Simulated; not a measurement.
Here is a crystal structure:

```
Nb P
1.0
     3.29228    0.00000    0.00000
    -1.64614    2.85120    0.00000
     0.00000    0.00000    3.32202
Nb P
1 1
Direct
  0.33333 0.66667 0.50000
  0.00000 0.00000 0.00000
```

Give a crystallographic description of this input.

Its composition is NbP. It belongs to space group P-6m2 (No. 187) and has a primitive hexagonal lattice. The structure is of the kind named tungsten carbide (WC) type. Atoms per cell: 2 (1 Nb, 1 P). The neighbours of Nb are six P in a trigonal prismatic arrangement at 2.52 Å. P is linked to six Nb in a trigonal prismatic arrangement at 2.52 Å. Some metal-metal contacts may not be counted. The bonds build a three-dimensional framework.

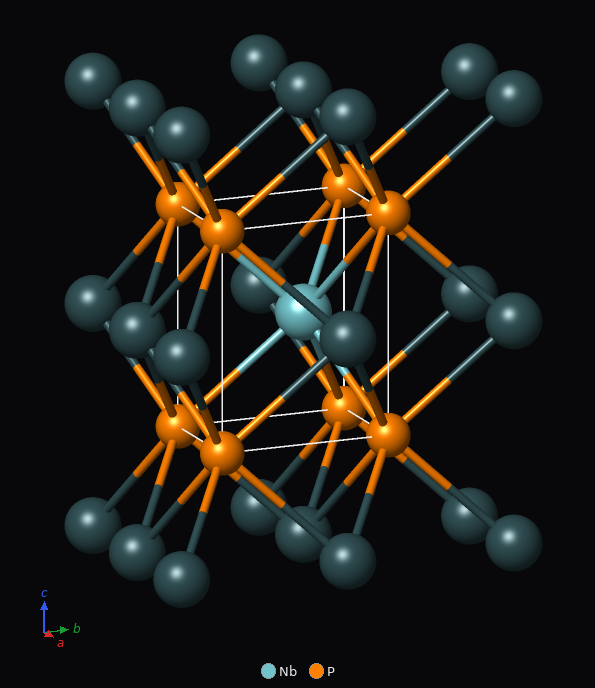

The image is a ball-and-stick drawing of a crystal, viewed slightly off an axis. The edges of the conventional unit cell are marked. Bonds that leave the box are completed with the atoms at their other ends, in fainter colours. Colours: niobium teal, phosphorus orange.

The structure comes from a structure as deposited in the Crystallography Open Database, with elements exchanged, so it need not be a known form of the compound. The geometry is the end of a relaxation with DFT PBEsol, scalar-relativistic, plane waves, PAW.

Time and hardware: the PBEsol cell relaxation behind this (2 atoms in its input) took 24 s of wall time on one thread of Arm Neoverse V1, with a peak memory of 0.36 GiB. Command: `dft run input.yaml --threads 1 --pin off --max-ram 2560MiB --backend cpu --events-out ev --progress --plain --runs-dir out`. The host was shared, and the program was a development build.
